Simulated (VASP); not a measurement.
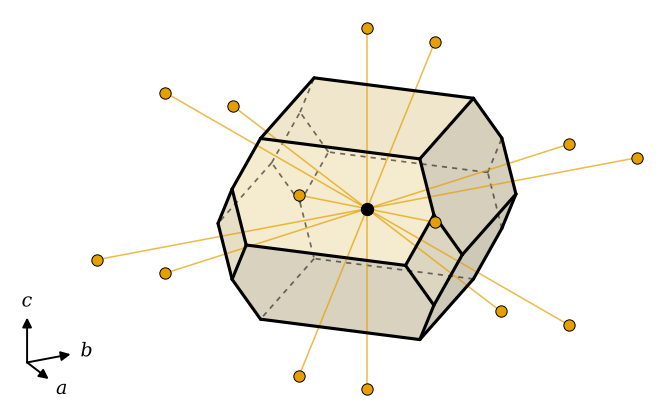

For Li₄H₄Rh, an entry of the Crystallography Open Database, as set up for an electronic-structure calculation: the Wigner–Seitz cell of the crystal's lattice, with lines to the lattice points that define its faces. The drawing is computed from the coordinates (standard cell, symmetry found to 0.002 Å).

a = 6.338 Å, b = 6.338 Å, c = 4.113 Å, α = 90.00°, β = 90.00°, γ = 90.00°; space group No. 87, I4/m.

> Which of Fedorov's five parallelohedra is it?

A truncated octahedron: 14 faces (6 with 4 edges, 8 with 6 edges), 36 edges, 24 vertices. Its volume is that of the primitive cell, 82.6 Å³.

> Which lattice vectors do the faces bisect?

| example | length (Å) | faces | edges of each | area (Å²) |
| --- | --- | --- | --- | --- |
| c | 4.11 | 2 | 4 | 12.5 |
| 1/2 a + 1/2 b + 1/2 c | 4.93 | 8 | 6 | 9.1 |
| a | 6.34 | 4 | 4 | 1.4 |

Run time: the PBE single point behind this (9 atoms in its input) took 1.7 min of wall time on one MPI rank of Intel Xeon 6975P-C (Granite Rapids). Launch command: `mpirun -np 1 vasp_std > vasp.out`. The host was shared with other jobs, which can slow a run.
